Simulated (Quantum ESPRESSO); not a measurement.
**MnO: 7 runs along one coordinate**

System: MnO (Fm-3m, 2 atoms in the cell).
Method: Kohn-Sham DFT of a periodic cell, PBEsol, GBRV 1.5 PBEsol, spin-polarised (Quantum ESPRESSO 7.5).

The 7 runs differ only in the geometry, by an even scaling of the cell at fixed fractional positions. The structure derives from a Materials Project entry.

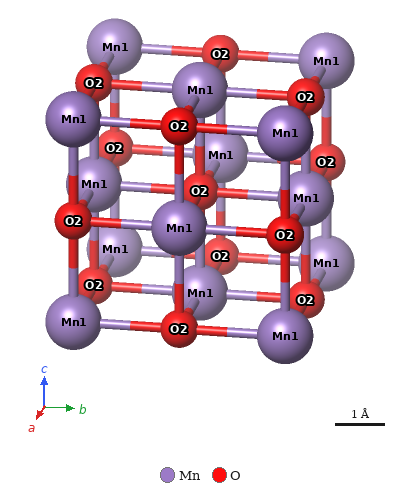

Figure 1. The structure of run 4 (ball-and-stick view of the cell 4 times as large as that of the calculation, set on its symmetry axes, seen at an oblique angle; atoms are numbered from 1 in the order of the input). An atom can appear more than once, as a periodic image.

### The input of run 4
```
&CONTROL
  calculation = 'scf'
  prefix = 'pwscf'
  outdir = './tmp'
  pseudo_dir = './pseudo'
  tprnfor = .true.
  tstress = .true.
  disk_io = 'low'
/
&SYSTEM
  ibrav = 0
  nat = 2
  ntyp = 2
  ecutwfc = 45
  ecutrho = 360
  nbnd = 20
  occupations = 'smearing'
  smearing = 'fd'
  degauss = 0.00367493
  nspin = 2
  starting_magnetization(1) = 0.2667
  starting_magnetization(2) = 0
/
&ELECTRONS
  conv_thr = 4d-10
  electron_maxstep = 120
  mixing_beta = 0.3
/
ATOMIC_SPECIES
Mn    54.9380 mn_pbesol_v1.5.uspp.F.UPF
O     15.9990 o_pbesol_v1.2.uspp.F.UPF
CELL_PARAMETERS angstrom
   0.0000000000    2.2239077028    2.2239077028
   2.2239077028    0.0000000000    2.2239077028
   2.2239077028    2.2239077028    0.0000000000
ATOMIC_POSITIONS crystal
Mn     0.0000000000    0.0000000000    0.0000000000
O      0.5000000000    0.5000000000    0.5000000000
K_POINTS automatic
10 10 10 0 0 0
```

### File pp_density.in of run 4
```
&INPUTPP
  prefix = 'pwscf'
  outdir = './tmp'
  filplot = 'density.dat'
  plot_num = 0
/
&PLOT
  nfile = 1
  filepp(1) = 'density.dat'
  iflag = 3
  output_format = 6
  fileout = 'density.cube'
/
```

### File pp_potential.in of run 4
```
&INPUTPP
  prefix = 'pwscf'
  outdir = './tmp'
  filplot = 'potential.dat'
  plot_num = 11
/
&PLOT
  nfile = 1
  filepp(1) = 'potential.dat'
  iflag = 3
  output_format = 6
  fileout = 'potential.cube'
/
```

### File pp_spin.in of run 4
```
&INPUTPP
  prefix = 'pwscf'
  outdir = './tmp'
  filplot = 'spin.dat'
  plot_num = 6
/
&PLOT
  nfile = 1
  filepp(1) = 'spin.dat'
  iflag = 3
  output_format = 6
  fileout = 'spin.cube'
/
```

Command:
```bash
OMP_NUM_THREADS=1 mpirun -n 2 pw.x -nk 2 -in pw.in > pw.out
OMP_NUM_THREADS=1 mpirun -n 1 pp.x -in pp_density.in > pp_density.out
OMP_NUM_THREADS=1 mpirun -n 1 pp.x -in pp_potential.in > pp_potential.out
OMP_NUM_THREADS=1 mpirun -n 1 pp.x -in pp_spin.in > pp_spin.out
```

Lattice vectors (Å) and fractional positions of run 4:
```
   0.000000    2.223908    2.223908
   2.223908    0.000000    2.223908
   2.223908    2.223908    0.000000
Mn  0.000000  0.000000  0.000000
O   0.500000  0.500000  0.500000
```

Run 5 has the same physical settings and fractional positions; its lattice vectors (Å) are:
```
   0.000000    2.238636    2.238636
   2.238636    0.000000    2.238636
   2.238636    2.238636    0.000000
```

### Results, with one run withheld

```csv
run,volume per atom (Å³),"free energy per atom, from the lowest run given (meV)",pressure (GPa)
1,10.339,0.00,−1.52
2,10.559,3.05,−3.63
3,10.779,8.74,−5.13
4,10.999,16.39,−6.88
5,11.219,?,?
6,11.439,40.56,−11.09
7,11.659,56.36,−12.52
```

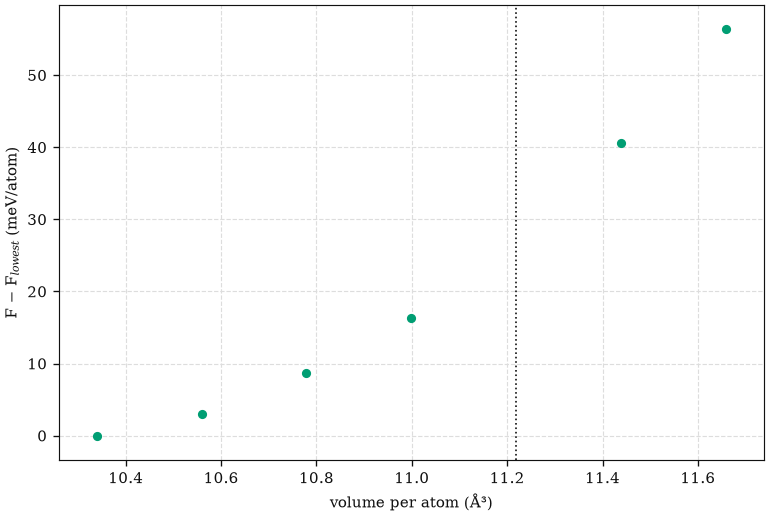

Figure 2. Free energy per atom of the runs given; the dotted line marks run 5.

Fit the runs given and predict run 5.

A cubic polynomial in V^(−2/3) (the Birch–Murnaghan form), fitted to the 6 runs given, misses them by at most 0.18 meV per atom. With x = V^(−2/3) − 0.20284 Å⁻², it reads F = 14.423 − 3190.9 x + 1.9547e+05 x² − 2.907e+06 x³ (meV per atom). At run 5 it gives 27.18 meV per atom, and the run itself gives 26.99. The slope of the fit gives a pressure −dF/dV of −8.69 GPa there, and the run prints −9.19 GPa. The two needn't agree exactly: the fit is approximate, and the printed stress carries an error of its own. The fit has no minimum inside this range.

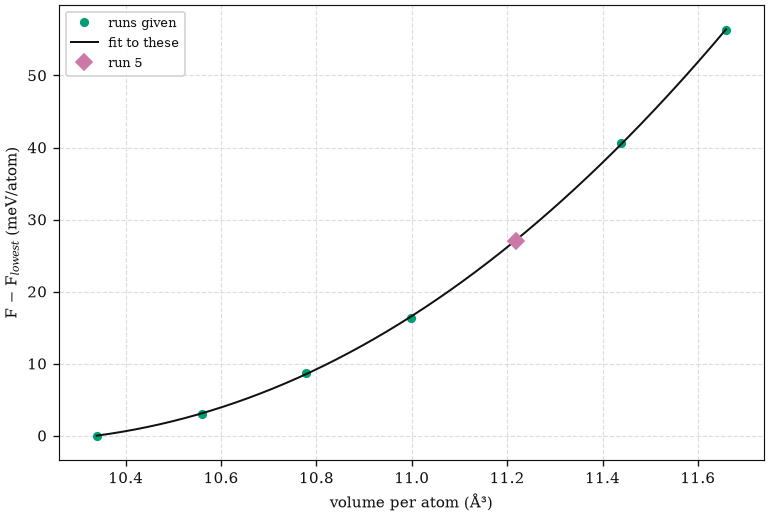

Figure 3. The fit and the withheld run.

### Some lines of the output (run 5)
```
[...]
     total energy              =    -243.32447555 Ry
     total energy              =    -243.32897034 Ry
     total energy              =    -243.33031100 Ry
     total energy              =    -243.33035832 Ry
     total energy              =    -243.33036064 Ry
     total energy              =    -243.33036173 Ry
     total energy              =    -243.33036192 Ry
     total energy              =    -243.33036197 Ry
     total energy              =    -243.33036200 Ry
     the Fermi energy is    12.7806 ev
!    total energy              =    -243.33036201 Ry
     The total energy is F=E-TS. E is the sum of the following terms:
     Computing stress (Cartesian axis) and pressure
          total   stress  (Ry/bohr**3)                   (kbar)     P=      -91.90
```

Notes on the run: negative rho.

Cost: 7 timed runs behind this (PBEsol single point; inputs of 2 atoms) needed 10 to 14 s of wall time each (median 11 s), on 2 MPI ranks of Arm Neoverse V2 or Intel Xeon Platinum 8488C (Sapphire Rapids). The hosts were shared, so the times are rough.
